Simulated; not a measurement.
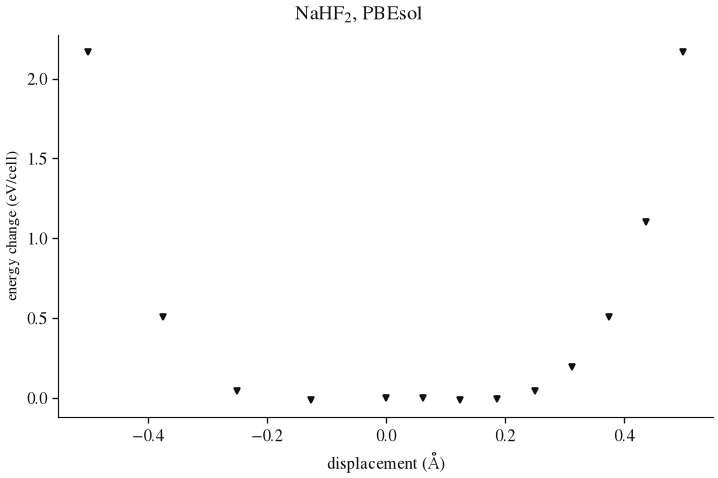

The plot gives the computed energy change against displacement for NaHF₂, space group R-3m (No. 166).

Starting cell:
```xyz
4
Lattice="1.7284 0.9979 4.6389 -1.7284 0.9979 4.6389 0.0000 -1.9958 4.6389" Properties=species:S:1:pos:R:3 pbc="T T T"
Na    0.0000    0.0000    0.0000
H     0.0000    0.0000    6.9583
F     0.0000    0.0000    5.7058
F     0.0000    0.0000    8.2108
```

Method: all atoms of one element of a crystal moved along a line, all else fixed, by plane-wave density functional theory with PAW datasets, free energies less that of the undisturbed cell, pressure positive in compression; scalar-relativistic. Level: PBEsol, no spin polarisation.

| setting | value |
| --- | --- |
| wave cutoff | 420 eV |
| k mesh | 9×9×9 |
| occupations | Gaussian |
| smearing width | 0.05 eV |
| k shift | (0, 0, 0) (mesh steps) |
| start | as given |
| moved element | H |
| direction | (0, 0, 1) (Cartesian unit vector) |

The points at displacement −0.375, −0.125, 0.25 and 0.5 follow from computed ones by symmetry.

From this curve and the settings, what does the calculation give for the force along the direction (sum over moved atoms), pressure and gap on the k mesh at the same points?

The force along the direction (sum over moved atoms) goes from 22.1 eV/Å at displacement −0.5000 Å to −22.1 eV/Å at 0.5000 Å, not monotonically, and changes sign near −0.13 Å, 0.00 Å and 0.14 Å. The pressure goes from 18.7 GPa at displacement −0.5000 Å to 18.7 GPa at 0.5000 Å, not monotonically, with a low of −4.0 GPa at 0.0000 Å, and changes sign near −0.25 Å and 0.25 Å. The gap on the k mesh stays open and runs from 5.256 eV at displacement −0.5000 Å to 5.256 eV at 0.5000 Å, with its largest value, 6.633 eV, at 0.0000 Å.

```
displacement (Å)  force along the direction (sum over moved atoms) (eV/Å)  pressure (GPa)  gap on the k mesh (eV)
         -0.5000                                                     22.1            18.7                   5.256
         -0.3750                                                      6.9             6.2                   5.501
         -0.2500                                                      1.4            -0.2                   5.836
         -0.1250                                                     -0.1            -3.2                   6.270
          0.0000                                                      0.0            -4.0                   6.633
          0.0625                                                      0.1            -3.8                   6.502
          0.1250                                                      0.1            -3.2                   6.270
          0.1875                                                     -0.4            -2.0                   6.042
          0.2500                                                     -1.4            -0.2                   5.836
          0.3125                                                     -3.4             2.5                   5.656
          0.3750                                                     -6.9             6.2                   5.501
          0.4375                                                    -12.7            11.4                   5.368
          0.5000                                                    -22.1            18.7                   5.256
```

Note: odd k mesh can miss points on the zone edge; reference crystal is not relaxed.

Cost: 9 of the runs behind this (PBEsol single point; inputs of 4 atoms) took 3.9 to 6 s of wall time each (median 4.3 s), on one thread of Arm Neoverse V1 (where recorded). Launch command of the longest: `dft run input.yaml --threads 1 --pin off --max-ram 2560MiB --backend cpu --events-out ev --progress --plain --runs-dir out`. Some hosts were shared, and the program was a development build.
